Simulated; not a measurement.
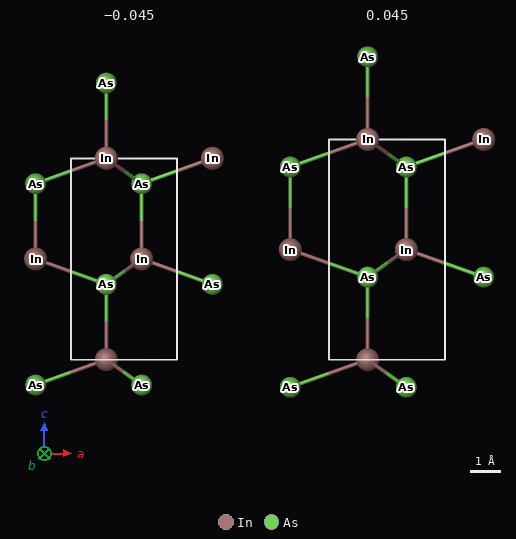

A crystal of InAs (set up in P6_3mc), under equal strain along all axes (cell held, atoms relaxed), with energies (extrapolated to zero smearing) counted from the relaxed crystal, which is the row at zero. The picture shows the first and the last member. A ball-and-stick model of the cell of the calculation, seen along the b axis.

Computed with an electronic-structure code: DFT PBEsol, scalar-relativistic, plane waves, PAW. Set-up: plane-wave cutoff 420 eV; k-point mesh 12 × 12 × 8; occupations gaussian; smearing width 0.1 eV; no spin polarisation; atoms relaxed in a fixed cell; force threshold 0.008 eV/Å.

```tsv
strain	energy (meV/atom)	a (Å)	c (Å)
−0.045	105.26	4.101	6.740
−0.03	44.11	4.166	6.846
−0.015	10.38	4.230	6.952
0.0	0.00	4.295	7.058
0.015	9.42	4.359	7.164
0.03	?	?	?
0.045	75.57	4.488	7.375
```

Question: Fill in the missing row.

Answer: A parabola through three neighbouring rows (0.0, 0.015, 0.045) gives, with Lagrange weights, (−0.3333)(0.00) + (1.0000)(9.42) + (0.3333)(75.57) = 34.61 meV/atom. The calculation gives 35.51 meV/atom (a = 4.423 Å, c = 7.269 Å). The estimate is 0.90 meV/atom too low. From the first member to the last: As–In 2.519 → 2.767 Å.

The whole series:

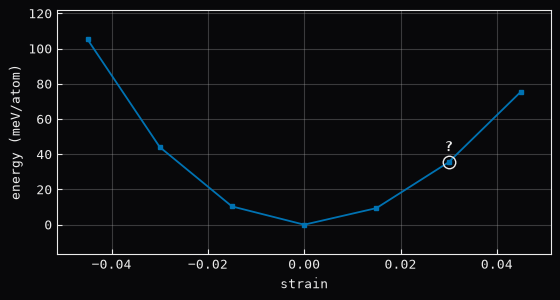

Wall times with 4 atoms in the input, where recorded: PBEsol single point, 31 s on one thread of Arm Neoverse V1; PBEsol relaxation (6 runs), 47 to 99 s each on one thread of Intel Xeon Platinum 8259CL (Skylake/Cascade Lake). This isn't a like-for-like benchmark. The hosts were shared, and the program was a development build.
